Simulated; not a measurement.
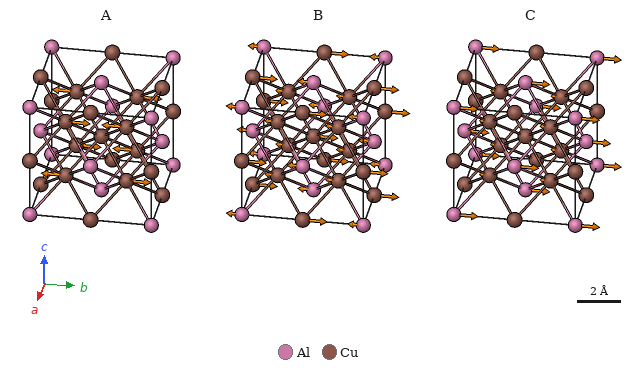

Three optical modes of a crystal of AlCu₃ at the zone centre, in no order (one member of each degenerate set). Displacements are drawn as orange arrows; their common scale and sign are arbitrary. A ball-and-stick model of the conventional cell (4 times the calculation's cell), seen from a free direction. Lengths and directions refer to the drawn axes.

All numbers below come from an electronic-structure code, DFT r2SCAN, scalar-relativistic, plane waves, PAW. Set-up: plane-wave cutoff 500 eV; k-point mesh 12 × 12 × 12; occupations fermi dirac; smearing width 0.15 eV; no spin polarisation.

The frequencies depend somewhat on the k-mesh and the smearing.

**Rank the modes by frequency, softest first.**

A (165 cm⁻¹), B (195 cm⁻¹), C (301 cm⁻¹). A, T₂g: The Al and Cu (4b) atoms stay at rest; all motion is along b; atoms of one kind move against one another, with no net shift of their sublattice. B, T₁u: The Cu (4b) sublattice moves against the Al and Cu (8c) sublattices, along b; the kinetic energy is shared as Cu 91 %, Al 9 %. C, T₁u: The Cu (4b) atoms hardly move; the Al sublattice moves against the Cu (8c) sublattice, along b; the kinetic energy is shared as Al 79 %, Cu 21 %. The crystal is metallic in this run.

Run time: a run of the r2SCAN phonon calculation behind this took 6.6 min of wall time on one thread of Intel Xeon 6975P-C (Granite Rapids), with a peak memory of 2.5 GiB. Launch command: `dft run input.yaml --threads 1 --pin off --max-ram 3072MiB --backend cpu --events-out ev --progress --plain --runs-dir out`. The host was shared with other jobs. The program was a development build.
